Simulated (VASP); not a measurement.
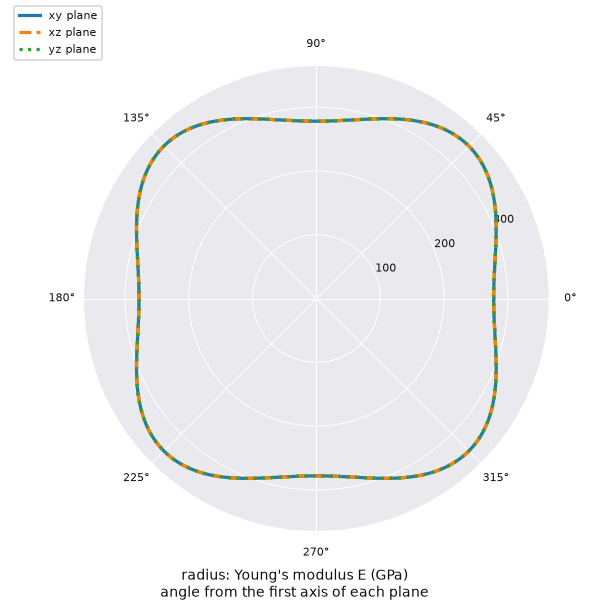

The plot gives the computed Young's modulus as a function of direction in the xy, xz and yz planes.

Method: plane-wave DFT, no spin polarisation; elastic constants in Voigt order on the axes of the given cell (VASP 6.6.1). Level: r2SCAN.

For which of these solids was it computed?
A. Ta, Im-3m (No. 229), 18.1 Å³/atom
B. KTaO₃, Pm-3m (No. 221), 12.8 Å³/atom
C. MgO, Fm-3m (No. 225), 9.2 Å³/atom

C, MgO: E along x, y, z: 278, 278, 278 GPa. The others give: KTaO₃, E along x, y, z: 438, 438, 438 GPa; Ta, E along x, y, z: 152, 152, 152 GPa.

Run times: 3 timed runs behind this took 30 to 89 min of wall time each, on one MPI rank of AMD EPYC 9R45 (Zen 5) or Intel Xeon Platinum 8488C (Sapphire Rapids). The hosts were shared, so the times are rough.
